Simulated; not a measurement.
# Geometry relaxation of TaSi$_{2}$ (part 2 of 2)

The same run, continued: TaSi$_{2}$ (18 atoms in the cell); DFT PBE, scalar-relativistic, plane waves, PAW, no spin polarisation; cutoff 420 eV, 5×4×8 k-mesh, Gaussian smearing of 0.1 eV. The structure derives from a Materials Project entry. It belongs to a series of runs on one base structure; here: film's bulk on the substrate's plane, third vector and atoms relaxed.

## Output, continued
```
  k-point 2: bands = ["-52.7266", "-52.7220", "-52.7206", "-52.7158", "-52.7072", "-52.7069", "-19.4559", "-19.4442", "-19.4168", "-19.4129", "-19.3815", "-19.3638", "-19.3314", "-19.3255", "-19.3202", "-19.3112", "-19.2681", "-19.2524", "-19.2517", "-19.2468", "-19.2361", "-19.2335", "-19.2164", "-19.2041", "2.2810", "3.3756", "5.1035", "5.1949", "5.3661", "5.4105", "6.3425", "6.4287", "6.6454", "7.5980", "8.1841", "8.6911", "8.6951", "9.2070", "9.3011", "9.5296", "10.3800", "10.7922", "10.9372", "10.9795", "11.2082", "11.3095", "12.0415", "12.1197", "12.4545", "12.5310", "12.6322", "12.7894", "12.7940", "12.8411", "12.8939", "12.9847", "13.1172", "13.1777", "13.2201", "13.5011", "13.5069", "13.7770", "14.7453", "15.1958", "15.3352", "15.3453", "16.0485", "16.6008", "16.9435", "17.2838", "17.3371", "17.5074", "17.6128", "17.7128", "17.8630", "17.8762", "17.8823", "18.0232", "18.1020", "18.5290", "18.6032"]
  k-point 53: bands = ["-52.7244", "-52.7244", "-52.7177", "-52.7177", "-52.7075", "-52.7075", "-19.4432", "-19.4432", "-19.4236", "-19.4236", "-19.4004", "-19.4004", "-19.3234", "-19.3234", "-19.2969", "-19.2969", "-19.2615", "-19.2615", "-19.2437", "-19.2437", "-19.2308", "-19.2308", "-19.2187", "-19.2187", "3.8326", "3.8326", "4.4167", "4.4167", "5.4803", "5.4803", "6.1291", "6.1291", "6.6854", "6.6854", "7.5905", "7.5905", "8.9670", "8.9670", "9.8202", "9.8202", "10.5905", "10.5905", "11.1179", "11.1179", "11.8681", "11.8681", "11.9590", "11.9590", "12.2345", "12.2345", "12.4447", "12.4447", "12.5711", "12.5711", "12.7350", "12.7350", "13.6185", "13.6185", "13.9413", "13.9413", "14.4800", "14.4800", "15.1613", "15.1613", "16.0066", "16.0066", "16.6324", "16.6324", "16.8186", "16.8186", "17.1458", "17.1458", "17.2782", "17.2782", "17.3989", "17.3989", "18.1269", "18.1269", "18.3849", "18.3849", "18.5373"]
--- Relaxed structure (3 steps of the walk, 3 accepted, 1 SCFs on fresh bases) ---
  F+E_penalty+E_count = -67231.76529775 eV   max|allowed force component| = 3.408e-3 eV/Å   (the final SCF, on the basis selected at the relaxed cell)
  cell:  # Å, volume = 264.1235 Å³
    - [6.6994692723, 0.0, 0.0]
    - [0.0, 9.4744803055, -1.9218013667484552e-8]
    - [0.0, 2.368620067963831, 4.16112952920593]
  atoms:
    - { symbol: Ta, position: [0.16666666541962913, 0.25000000000000006, 2.2085929150318977e-20] }
    - { symbol: Ta, position: [0.16666666541962913, 0.7500000000000001, 2.2086135945472115e-20] }
    - { symbol: Ta, position: [0.8328849654642863, 0.25, 0.5] }
    - { symbol: Ta, position: [0.8328849654642863, 0.7500000000000001, 0.5] }
    - { symbol: Ta, position: [0.5004483689233014, 0.5000000000000001, 0.5] }
    - { symbol: Ta, position: [0.5004483689233014, 0.0, 0.5000000000000001] }
    - { symbol: Si, position: [0.5003013461357876, 0.15953515390795253, 0.8411694445442865] }
    - { symbol: Si, position: [0.5003013461357876, 0.6595351539079527, 0.8411694445442867] }
    - { symbol: Si, position: [0.833031989957485, 0.08011987673326218, 0.15883055406444072] }
    - { symbol: Si, position: [0.833031989957485, 0.5801198767332622, 0.15883055406444072] }
    - { symbol: Si, position: [0.16666666400311927, 0.07973010360310975, 0.6810795889167828] }
    - { symbol: Si, position: [0.16666666400311927, 0.5797301036031098, 0.6810795889167828] }
    - { symbol: Si, position: [0.5003013461357876, 0.34046484609204747, 0.15883055545571353] }
    - { symbol: Si, position: [0.5003013461357876, 0.8404648460920474, 0.15883055545571353] }
    - { symbol: Si, position: [0.833031989957485, 0.41988012326673807, 0.8411694459355593] }
    - { symbol: Si, position: [0.833031989957485, 0.9198801232667382, 0.8411694459355594] }
    - { symbol: Si, position: [0.16666666400311927, 0.4202698963968903, 0.3189204110832173] }
    - { symbol: Si, position: [0.16666666400311927, 0.9202698963968905, 0.3189204110832173] }
```

## Trajectory as extended XYZ (Å, eV, eV/Å), 4 frames, from step=1 to step=4
```
18
Lattice="6.6995 0.0000 0.0000 0.0000 9.4745 0.0000 0.0000 2.3686 4.1590" Properties=species:S:1:pos:R:3:forces:R:3 step=1 energy=-67231.76241 pressure_GPa=-0.48
Ta    1.1166    2.3686    0.0000    0.0000   0.0000   0.0000
Ta    1.1166    7.1059    0.0000    0.0000   0.0000   0.0000
Ta    5.5829    3.5529    2.0795   -0.0445   0.0000   0.0000
Ta    5.5829    8.2902    2.0795   -0.0445   0.0000   0.0000
Ta    3.3497    5.9215    2.0795    0.0445   0.0000   0.0000
Ta    3.3497    1.1843    2.0795    0.0445   0.0000   0.0000
Si    3.3497    3.4979    3.4981    0.0269   0.0774  -0.0076
Si    3.3497    8.2351    3.4981    0.0269   0.0774  -0.0076
Si    5.5829    1.1293    0.6609   -0.0269   0.0774   0.0076
Si    5.5829    5.8665    0.6609   -0.0269   0.0774   0.0076
Si    1.1166    2.3686    2.8371    0.0000   0.0000  -0.0556
Si    1.1166    7.1059    2.8371    0.0000   0.0000  -0.0556
Si    3.3497    3.6080    0.6609    0.0269  -0.0774   0.0076
Si    3.3497    8.3452    0.6609    0.0269  -0.0774   0.0076
Si    5.5829    5.9766    3.4981   -0.0269  -0.0774  -0.0076
Si    5.5829   10.7139    3.4981   -0.0269  -0.0774  -0.0076
Si    1.1166    4.7372    1.3219    0.0000   0.0000   0.0556
Si    1.1166    9.4745    1.3219    0.0000   0.0000   0.0556
18
Lattice="6.6995 0.0000 0.0000 0.0000 9.4745 0.0000 0.0000 2.3686 4.1606" Properties=species:S:1:pos:R:3:forces:R:3 step=2 energy=-67231.76514 pressure_GPa=-0.55
Ta    1.1166    2.3686    0.0000    0.0000   0.0000   0.0000
Ta    1.1166    7.1059    0.0000    0.0000   0.0000   0.0000
Ta    5.5782    3.5529    2.0803    0.0225   0.0000   0.0000
Ta    5.5782    8.2902    2.0803    0.0225   0.0000   0.0000
Ta    3.3544    5.9215    2.0803   -0.0225   0.0000   0.0000
Ta    3.3544    1.1843    2.0803   -0.0225   0.0000   0.0000
Si    3.3509    3.5039    3.4994    0.0091  -0.0013   0.0099
Si    3.3509    8.2411    3.4994    0.0091  -0.0013   0.0099
Si    5.5818    1.1352    0.6613   -0.0091  -0.0013  -0.0099
Si    5.5818    5.8725    0.6613   -0.0091  -0.0013  -0.0099
Si    1.1166    2.3686    2.8339    0.0000   0.0000  -0.0071
Si    1.1166    7.1059    2.8339    0.0000   0.0000  -0.0071
Si    3.3509    3.6020    0.6613    0.0091   0.0013  -0.0099
Si    3.3509    8.3392    0.6613    0.0091   0.0013  -0.0099
Si    5.5818    5.9706    3.4994   -0.0091   0.0013   0.0099
Si    5.5818   10.7079    3.4994   -0.0091   0.0013   0.0099
Si    1.1166    4.7372    1.3267    0.0000   0.0000   0.0071
Si    1.1166    9.4745    1.3267    0.0000   0.0000   0.0071
18
Lattice="6.6995 0.0000 0.0000 0.0000 9.4745 0.0000 0.0000 2.3686 4.1611" Properties=species:S:1:pos:R:3:forces:R:3 step=3 energy=-67231.76526 pressure_GPa=-0.57
Ta    1.1166    2.3686    0.0000    0.0000   0.0000   0.0000
Ta    1.1166    7.1059    0.0000    0.0000   0.0000   0.0000
Ta    5.5799    3.5529    2.0806   -0.0033   0.0000   0.0000
Ta    5.5799    8.2902    2.0806   -0.0033   0.0000   0.0000
Ta    3.3527    5.9215    2.0806    0.0033   0.0000   0.0000
Ta    3.3527    1.1843    2.0806    0.0033   0.0000   0.0000
Si    3.3518    3.5039    3.5002    0.0015  -0.0014   0.0017
Si    3.3518    8.2412    3.5002    0.0015  -0.0014   0.0017
Si    5.5809    1.1353    0.6609   -0.0015  -0.0014  -0.0017
Si    5.5809    5.8725    0.6609   -0.0015  -0.0014  -0.0017
Si    1.1166    2.3686    2.8341    0.0000   0.0000  -0.0004
Si    1.1166    7.1059    2.8341    0.0000   0.0000  -0.0004
Si    3.3518    3.6019    0.6609    0.0015   0.0014  -0.0017
Si    3.3518    8.3392    0.6609    0.0015   0.0014  -0.0017
Si    5.5809    5.9706    3.5002   -0.0015   0.0014   0.0017
Si    5.5809   10.7078    3.5002   -0.0015   0.0014   0.0017
Si    1.1166    4.7372    1.3271    0.0000   0.0000   0.0004
Si    1.1166    9.4745    1.3271    0.0000   0.0000   0.0004
18
Lattice="6.6995 0.0000 0.0000 0.0000 9.4745 0.0000 0.0000 2.3686 4.1611" Properties=species:S:1:pos:R:3:forces:R:3 step=4 energy=-67231.76530 pressure_GPa=-0.57
Ta    1.1166    2.3686    0.0000    0.0000   0.0000   0.0000
Ta    1.1166    7.1059    0.0000    0.0000   0.0000   0.0000
Ta    5.5799    3.5529    2.0806   -0.0034   0.0000   0.0000
Ta    5.5799    8.2902    2.0806   -0.0034   0.0000   0.0000
Ta    3.3527    5.9215    2.0806    0.0034   0.0000   0.0000
Ta    3.3527    1.1843    2.0806    0.0034   0.0000   0.0000
Si    3.3518    3.5039    3.5002    0.0015  -0.0014   0.0017
Si    3.3518    8.2412    3.5002    0.0015  -0.0014   0.0017
Si    5.5809    1.1353    0.6609   -0.0015  -0.0014  -0.0017
Si    5.5809    5.8725    0.6609   -0.0015  -0.0014  -0.0017
Si    1.1166    2.3686    2.8341    0.0000   0.0000  -0.0004
Si    1.1166    7.1059    2.8341    0.0000   0.0000  -0.0004
Si    3.3518    3.6019    0.6609    0.0015   0.0014  -0.0017
Si    3.3518    8.3392    0.6609    0.0015   0.0014  -0.0017
Si    5.5809    5.9706    3.5002   -0.0015   0.0014   0.0017
Si    5.5809   10.7078    3.5002   -0.0015   0.0014   0.0017
Si    1.1166    4.7372    1.3271    0.0000   0.0000   0.0004
Si    1.1166    9.4745    1.3271    0.0000   0.0000   0.0004
```

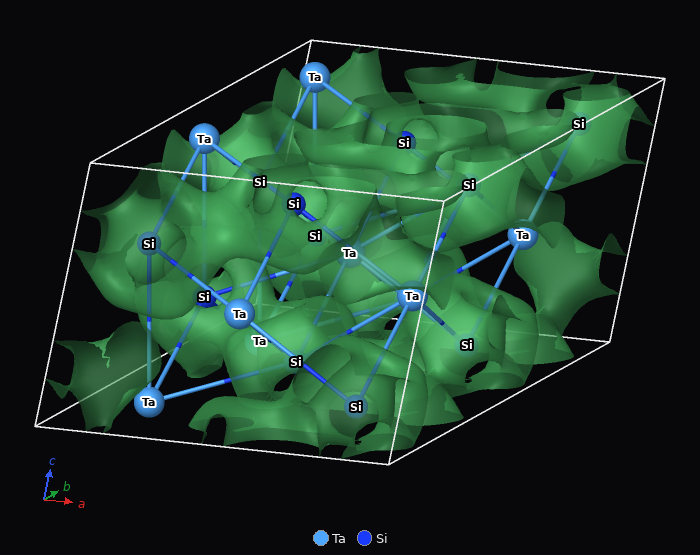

Fig. 1: Isosurface of the electron localisation function at 0.6 (green), seen slightly off an axis. Only the valence region is drawn (cores and ρ < 0.01 e/Å³ removed). Sticks mark near contacts. The outline is the calculation cell. Profiles from the grid: Ta–Si (2.64 Å): the ELF is about 0.40 at the midpoint. Ta–Si (2.72 Å): the ELF is about 0.40 at the midpoint. In a PAW calculation such maps are meaningful between the atoms, not at the nuclei.

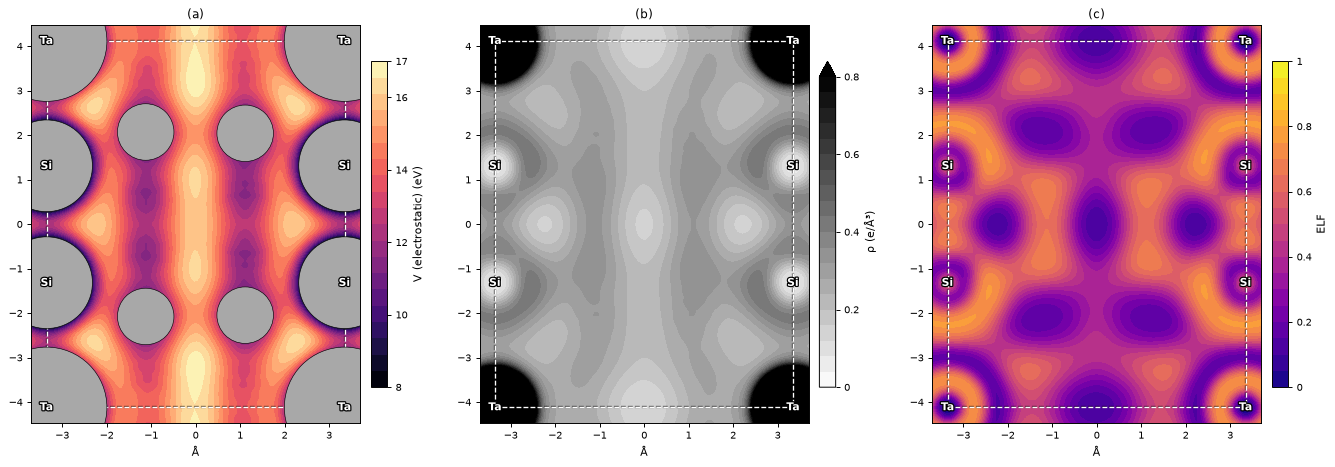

Fig. 2: (a) electrostatic potential (local pseudopotential plus Hartree) felt by an electron; (b) valence electron density; (c) ELF on the (011) plane of the calculation cell. Grey discs, where drawn, cover atomic cores. Ta–Si (2.80 Å): ρ at the midpoint is about 0.3 e/Å³; the ELF is about 0.40 at the midpoint. Away from the nuclei the density in this plane falls to 0.12 e/Å³ at its lowest. The strong features right at Ta lie inside the PAW spheres (semicore, d or f shells) and say nothing about bonding. Outside the cores the potential energy rises away from the atoms and is highest about 1.7 Å from the nearest atoms; outside the discs it spans about 8 eV, and its zero is arbitrary.

This output came from the following input.

## Input
```yaml
crystal:
  lattice:
    - [6.6994692723, 0.0, 0.0]
    - [0.0, 9.4744803055, 0.0]
    - [0.0, 2.3686200764, 4.1590310819]
  atoms:
    - { symbol: Ta, position: [0.1666666667, 0.25, 0.0] }
    - { symbol: Ta, position: [0.1666666667, 0.75, 0.0] }
    - { symbol: Ta, position: [0.8333333333, 0.25, 0.5] }
    - { symbol: Ta, position: [0.8333333333, 0.75, 0.5] }
    - { symbol: Ta, position: [0.5, 0.5, 0.5] }
    - { symbol: Ta, position: [0.5, 0.0, 0.5] }
    - { symbol: Si, position: [0.5, 0.1589181584, 0.8410818416] }
    - { symbol: Si, position: [0.5, 0.6589181584, 0.8410818416] }
    - { symbol: Si, position: [0.8333333333, 0.0794590792, 0.1589181584] }
    - { symbol: Si, position: [0.8333333333, 0.5794590792, 0.1589181584] }
    - { symbol: Si, position: [0.1666666667, 0.0794590792, 0.6821636832] }
    - { symbol: Si, position: [0.1666666667, 0.5794590792, 0.6821636832] }
    - { symbol: Si, position: [0.5, 0.3410818416, 0.1589181584] }
    - { symbol: Si, position: [0.5, 0.8410818416, 0.1589181584] }
    - { symbol: Si, position: [0.8333333333, 0.4205409208, 0.8410818416] }
    - { symbol: Si, position: [0.8333333333, 0.9205409208, 0.8410818416] }
    - { symbol: Si, position: [0.1666666667, 0.4205409208, 0.3178363168] }
    - { symbol: Si, position: [0.1666666667, 0.9205409208, 0.3178363168] }
basis:
  ecutwfc: 420
kpoints:
  mp_grid: { grid: [5, 4, 8] }
hamiltonian:
  xc: pbe
scf:
  occupations: { method: gaussian, width: 0.1 }
output:
  forces: true
  stress: true
  eigenvalues: true
  write_density: true
  write_potential: true
  elf: true
  volumetric_format: npy
relax:
  adjacent_minimum: "off"
  f_tol: 0.01
  max_steps: 50
  cell: { fix: [a, b, gamma], stress_tol: 0.1 }
```

Launched with:
```bash
dft run input.yaml --threads 8 --pin off --max-ram 28672MiB --backend cpu --events-out ev --progress --plain --runs-dir out
```

## Results in brief

```tsv
quantity	value
outcome	converged
space group (tolerance 0.01 Å)	C222 (21)
electrons treated	126
free energy	−67231.7653 eV
Fermi energy	14.966 eV
gap on the k-point mesh	none (metallic)
pressure	−0.57 GPa
final volume	264.12 Å³
largest force (length of the vector) at the end	0.003 eV/Å
final cell	a = 6.699 Å, b = 9.474 Å, c = 4.788 Å, α = 60.35°, β = 90.00°, γ = 90.00°
hardware	8 threads of Intel Xeon (Granite Rapids), 32 GiB of memory available, shared host
wall time	36 s (CPU time 4.6 min)
peak memory	1.8 GiB
```

## Remarks

Spin–orbit coupling is left out, which matters for Ta.
